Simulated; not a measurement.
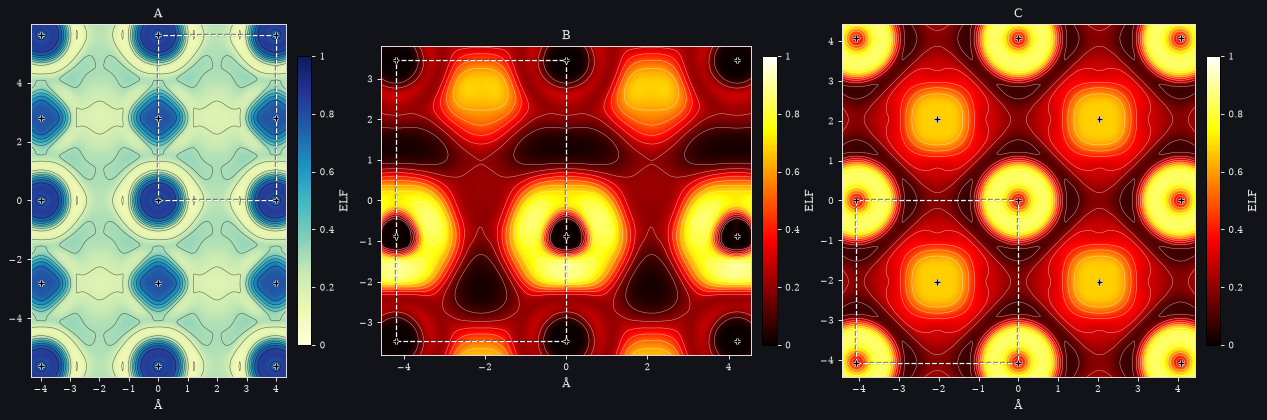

The ELF of 3 systems, each on a plane through atoms (crosses mark nuclei in the plane).

All numbers below come from DFT PBE, scalar-relativistic, plane waves, PAW.

System 1: HfRh$_{3}$, the (110) plane of the conventional cell. Space group Pm-3m; changed on purpose from its base cell (volume × 1.03); computed pressure about −6 GPa in this cell; computed without spin polarisation.

System 2: InP, the (100) plane of the conventional cell. Space group P6₃mc; a cell that goes back to a database of computed crystals (as listed there, or changed since), not necessarily the ambient phase.

```
In P
1.0
     4.20747    0.00000    0.00000
    -2.10374    3.64378    0.00000
     0.00000    0.00000    6.90212
In P
2 2
Direct
  0.66667 0.33333 0.50010
  0.33333 0.66667 0.00010
  0.66667 0.33333 0.87490
  0.33333 0.66667 0.37490
```

System 3: YPt$_{3}$, the (010) plane of the conventional cell. Space group Pm-3m; computed pressure about 7 GPa in this cell; computed without spin polarisation.

```
CELL_PARAMETERS angstrom
4.06900 0.00000 0.00000
0.00000 4.06900 0.00000
0.00000 0.00000 4.06900
ATOMIC_POSITIONS crystal
Y 0.00000 0.00000 0.00000
Pt 0.00000 0.50000 0.50000
Pt 0.50000 0.00000 0.50000
Pt 0.50000 0.50000 0.00000
```

Question: Match each panel to its system.

Answer: Panel A is system 1, HfRh$_{3}$: the plane holds Hf and Rh. Hf–Rh (2.82 Å): the ELF is about 0.25 at the midpoint: no shared electron pair shows on this line. Panel B is system 2, InP: the plane holds In and P. In–P (2.59 Å): the ELF peaks at about 0.90 in the valence shell of P, 0.7 Å from its nucleus, and is about 0.55 at the midpoint. Panel C is system 3, YPt$_{3}$: the plane holds Y and Pt. Y–Pt (2.88 Å): the ELF is about 0.20 at the midpoint (no shared electron pair shows on this line).

Wall time of the runs with 4 atoms in the input: PBE cell relaxation, 10 s on 2 threads of Intel Xeon 6975P-C (Granite Rapids); PBE single point (2 runs), 18 to 31 s each on one thread of Arm Neoverse N1. Launch command of the longest: `dft run input.yaml --threads 1 --pin off --max-ram 2560MiB --backend cpu --events-out ev --progress --plain --runs-dir out`. The times give a sense of scale, and aren't a controlled comparison. The hosts were shared, and the program was a development build.
